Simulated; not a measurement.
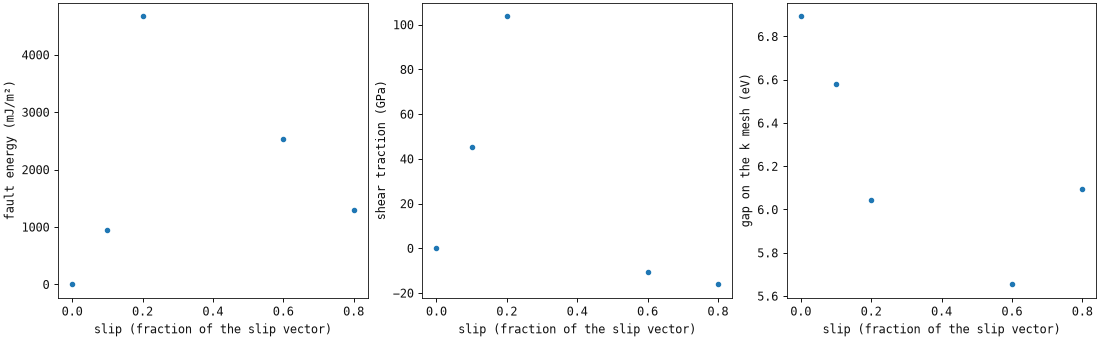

The figure shows the fault energy, shear traction and gap on the k mesh against slip for Al₂O₃, space group R-3 (No. 148).

Structure:
```
CELL_PARAMETERS angstrom
-4.80185 0.00000 0.00000
-2.40092 -4.15852 0.00000
-2.40092 -1.38617 8.93689
ATOMIC_POSITIONS crystal
Al 0.50000 0.50000 0.18115
Al 0.00000 0.00000 0.68115
Al 0.25000 0.25000 0.93115
Al 0.75000 0.75000 0.43115
Al 0.15337 0.15337 0.22103
Al 0.65337 0.65337 0.72103
Al 0.34663 0.34663 0.64127
Al 0.84663 0.84663 0.14127
O 0.99539 0.60833 0.79341
O 0.49539 0.10833 0.29341
O 0.89167 0.21598 0.06889
O 0.39167 0.71598 0.56889
O 0.21598 0.50461 0.06889
O 0.71598 0.00461 0.56889
O 0.28402 0.99539 0.79341
O 0.78402 0.49539 0.29341
O 0.60833 0.28402 0.79341
O 0.10833 0.78402 0.29341
O 0.50461 0.89167 0.06889
O 0.00461 0.39167 0.56889
```

Calculation: rigid slide of a crystal across a plane by tilting cell vector c, one fault a cell, unrelaxed, by plane-wave density functional theory with PAW datasets, free energies less that of the undisturbed cell; scalar-relativistic. Level: r2SCAN, no spin polarisation.

wave cutoff 500 eV; k mesh 6×6×3; occupations Gaussian; smearing width 0.05 eV; k shift (0, 0, 0) (mesh steps); start relaxed; height of the cut 0 (fraction of cell vector c); slip vector (1, 0) (multiples of cell vectors a and b).

The points at slip 0.3 and 0.4 are left out of the plot. What values does the calculation give there?

| slip (fraction of the slip vector) | fault energy (mJ/m²) | shear traction (GPa) | gap on the k mesh (eV) |
| --- | --- | --- | --- |
| 0.3 | 8502.7 | 23 | 5.530 |
| 0.4 | 6439.5 | −79 | 5.254 |

Limits of the calculation: atoms far too close at some points of the scan; odd k mesh can miss points on the zone edge.

Timing: 7 of the runs behind this (r2SCAN single point; inputs of 20 atoms) needed 40 to 61 s of wall time each (median 54 s), on 2 threads of Intel Xeon Platinum 8375C (Ice Lake). Launch command: `dft run input.yaml --threads 2 --pin off --max-ram 5120MiB --backend cpu --events-out ev --progress --plain --runs-dir out`. The hosts were shared, so the times are rough. The program was a development build.
